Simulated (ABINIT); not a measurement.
# ZrC (P6_3/mmc) in ABINIT: equation of state

How stiff is ZrC in PBEsol, and what volume does it want? The cell is scaled to several volumes.

Program: ABINIT 10.8.3 (patched build). These are calculated values, not measurements. Logs are shortened: lines on timing, memory, paths and dates and some standing lists are left out, and cuts for length are marked. The log counts tension as positive stress, the text compression.

## 1. The structure

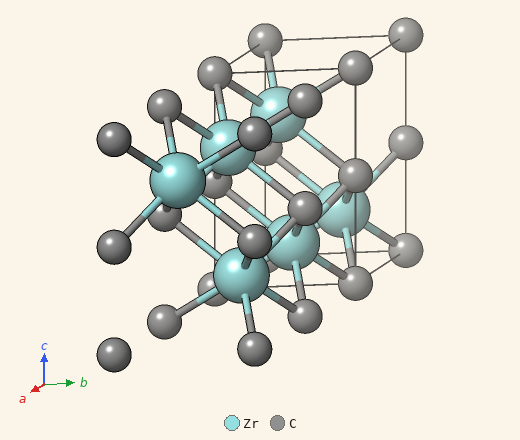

The structure, seen slightly off an axis (zirconium light teal, carbon grey).

The cell comes from a database or a generator and needn't be the stable form of this composition.

## 2. Equation of state, PBEsol

File run.abi:

```
ndtset 7
getwfk -1
scalecart1 3*0.9795861087
scalecart2 3*0.9864848297
scalecart3 3*0.9932883884
scalecart4 3*1.0000000000
scalecart5 3*1.0066227096
scalecart6 3*1.0131594038
scalecart7 3*1.0196128224

pp_dirpath "./"
pseudos "Zr.upf, C.upf"

acell 3.3914762718 3.3914762718 5.290053 Angstrom
rprim
     1.0000000000     0.0000000000     0.0000000000
    -0.5000000000     0.8660254038     0.0000000000
     0.0000000000     0.0000000000     1.0000000000
ntypat 2
znucl 40 6
natom 4
typat 1 1 2 2
xred
     0.6666666667     0.3333333333     0.7500000000
     0.3333333333     0.6666666667     0.2500000000
     0.0000000000     0.0000000000     0.5000000000
     0.0000000000     0.0000000000     0.0000000000

ecut 1115.666836 eV

kptopt 1
ngkpt 9 9 5
nshiftk 1
shiftk 0.0 0.0 0.0

ixc -116133

nband 20
occopt 3
tsmear 0.05 eV

nstep 100
tolvrs 1.0e-10

iomode 3
prtwf 1
prtden 0
prteig 0
prtebands 0
```

Potentials or basis: PseudoDojo NC SR PBEsol v0.4.1 standard.

On the command line:

```bash
$ abinit run.abi > log 2>&1
```

run.abo:

```text
.Version 10.8.3 of ABINIT
 DATASET    1 : space group P6_3/m m c (#194); Bravais hP (primitive hexag.)
================================================================================
 Values of the parameters that define the memory need for DATASET  1.
     intxc =       0    ionmov =       0      iscf =       7    lmnmax =       6
     lnmax =       6     mgfft =      60  mpssoang =       3    mqgrid =    3001
     natom =       4  nloc_mem =       1    nspden =       1   nspinor =       1
    nsppol =       1      nsym =      24    n1xccc =    2501    ntypat =       2
    occopt =       3   xclevel =       2
       mpw =        4221          nfft =       96000          nkpt =          36
================================================================================
================================================================================
[... 61 lines left out ...]
 DATASET    7 : space group P6_3/m m c (#194); Bravais hP (primitive hexag.)
================================================================================
 Values of the parameters that define the memory need for DATASET  7.
     intxc =       0    ionmov =       0      iscf =       7    lmnmax =       6
     lnmax =       6     mgfft =      60  mpssoang =       3    mqgrid =    3001
     natom =       4  nloc_mem =       1    nspden =       1   nspinor =       1
    nsppol =       1      nsym =      24    n1xccc =    2501    ntypat =       2
    occopt =       3   xclevel =       2
       mpw =        4754          nfft =       96000          nkpt =          36
================================================================================
================================================================================

--------------------------------------------------------------------------------
------------- Echo of variables that govern the present computation ------------
--------------------------------------------------------------------------------
 -outvars: echo values of preprocessed input variables --------
            acell      6.4089613162E+00  6.4089613162E+00  9.9967513615E+00 Bohr
              amu      9.12240000E+01  1.20110000E+01
             ecut      4.10000000E+01 Hartree
           getwfk          -1
              ixc     -116133
           jdtset        1    2    3    4    5    6    7
         kptrlatt        9    0    0      0    9    0      0    0    5
          kptrlen1     4.89633938E+01
          kptrlen2     4.93082178E+01
          kptrlen3     4.96482852E+01
          kptrlen4     4.99837568E+01
          kptrlen5     5.03147847E+01
          kptrlen6     5.06415132E+01
          kptrlen7     5.09640794E+01
            natom           4
            nband          20
           ndtset           7
            ngfft          40      40      60
             nkpt          36
            nstep         100
             nsym          24
           ntypat           2
[... 88 lines left out ...]
                       0.0000000000E+00  0.0000000000E+00  0.0000000000E+00
            znucl       40.00000    6.00000

================================================================================

 chkinp: Checking input parameters for consistency, jdtset=   1.

 chkinp: Checking input parameters for consistency, jdtset=   2.
[... 29 lines left out ...]
 getcut: wavevector=  0.0000  0.0000  0.0000  ngfft=  40  40  60
         ecut(hartree)=     41.000   => boxcut(ratio)=   2.12565

--- Pseudopotential description ------------------------------------------------
- pspini: atom type   1  psp file is ./Zr.upf
12 -116133 2 -1 1604                          pspcod,pspxc,lmax,lloc,mmax
     nproj     2     2     2

- pspini: atom type   2  psp file is ./C.upf
12 -116133 1 -1 1248                          pspcod,pspxc,lmax,lloc,mmax
     nproj     2     2     0

   1.48714228E+03                                ecore*ucvol(ha*bohr**3)
--------------------------------------------------------------------------------

================================================================================

--- !BeginCycle
iteration_state: {dtset: 1, }
solver: {iscf: 7, nstep: 100, nline: 4, wfoptalg: 0, }
tolerances: {tolvrs: 1.00E-10, }
...
[... 1139 lines left out ...]
-Cartesian components of stress tensor (GPa)         [Pressure= -1.7957E+01 GPa]
- sigma(1 1)=  1.86824051E+01  sigma(3 2)=  0.00000000E+00
- sigma(2 2)=  1.86824051E+01  sigma(3 1)=  0.00000000E+00
- sigma(3 3)=  1.65067524E+01  sigma(2 1)=  0.00000000E+00

== END DATASET(S) ==============================================================
================================================================================

 -outvars: echo values of variables after computation  --------
            acell      6.4089613162E+00  6.4089613162E+00  9.9967513615E+00 Bohr
           etotal1    -1.1331554334E+02
           etotal2    -1.1331651689E+02
           etotal3    -1.1331628554E+02
           etotal4    -1.1331496960E+02
           etotal5    -1.1331267815E+02
           etotal6    -1.1330950833E+02
           etotal7    -1.1330554865E+02
            fcart1     8.5778582083E-29 -1.4857286237E-28 -0.0000000000E+00
                      -8.5778582083E-29  1.4857286237E-28 -0.0000000000E+00
                      -0.0000000000E+00 -0.0000000000E+00 -0.0000000000E+00
                      -0.0000000000E+00 -0.0000000000E+00 -0.0000000000E+00
            fcart2     2.3424145864E-28  3.3195117895E-28 -0.0000000000E+00
                      -1.9165210253E-28 -3.0736220273E-28 -0.0000000000E+00
                      -2.1294678058E-29 -1.2294488109E-29 -0.0000000000E+00
                      -2.1294678058E-29 -1.2294488109E-29 -0.0000000000E+00
            fcart3     1.0574409760E-28 -1.3431304307E-28 -0.0000000000E+00
                      -1.4804173664E-28  1.0989248979E-28 -0.0000000000E+00
[... 66 lines left out ...]
                      -4.7614606347E-17  1.9580697385E+00  1.3225132500E+00
                      -3.1377458704E-17  5.4347352688E-17  2.6450265000E+00
                      -3.1377458704E-17  5.4347352688E-17 -2.2024269908E-16
           xangst5     1.7069685171E+00  9.8551873288E-01  3.9938156136E+00
                      -5.0523859505E-17  1.9710374658E+00  1.3312718712E+00
                       5.1901483777E-33  1.0941455884E-16  2.6625437424E+00
                       5.1901483777E-33  1.0941455884E-16  5.9120347338E-16
           xangst6     1.7180530388E+00  9.9191838443E-01  4.0197502077E+00
                       2.4938635663E-17  1.9838367689E+00  1.3399167359E+00
                       0.0000000000E+00  0.0000000000E+00  2.6798334718E+00
                       0.0000000000E+00  0.0000000000E+00  5.9504256451E-16
           xangst7     1.7289963468E+00  9.9823650627E-01  4.0453544025E+00
                      -5.6230213696E-17  1.9964730125E+00  1.3484514675E+00
                       0.0000000000E+00  0.0000000000E+00  2.6969029350E+00
                       0.0000000000E+00  0.0000000000E+00  7.4854093340E-17
             xred      6.6666666667E-01  3.3333333333E-01  7.5000000000E-01
                       3.3333333333E-01  6.6666666667E-01  2.5000000000E-01
                       0.0000000000E+00  0.0000000000E+00  5.0000000000E-01
                       0.0000000000E+00  0.0000000000E+00  0.0000000000E+00
 Calculation completed.
```

It took 10 min on 1 thread of Arm Neoverse V2, shared host; peak memory 0.17 GiB.

Results:

| Property | Result |
| --- | --- |
| Equilibrium volume | 12.72 Å³/atom |
| Bulk modulus at fixed shape and positions | 233 GPa |
| Pressure derivative of the bulk modulus | 4.1 |

Energy against volume, from the lowest point:
| volume (Å³/atom) | energy (meV/atom) |
| --- | --- |
| 12.383 | 6.62 |
| 12.647 | 0.00 |
| 12.910 | 1.57 |
| 13.174 | 10.53 |
| 13.437 | 26.11 |
| 13.701 | 47.68 |
| 13.964 | 74.62 |

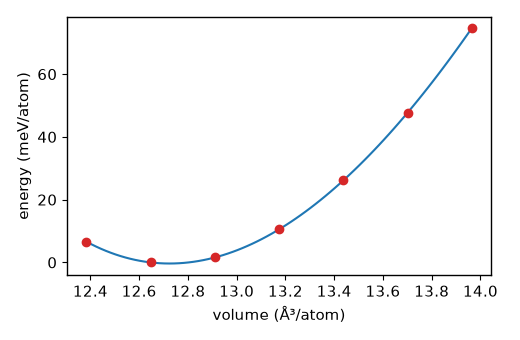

Energy against volume with the fitted curve.

Caveat: pressures at fixed basis lie under the slope of the energies; the cell was scaled at fixed shape and fractional positions, which overstates the stiffness of a crystal with free parameters, most of all of layers and chains.
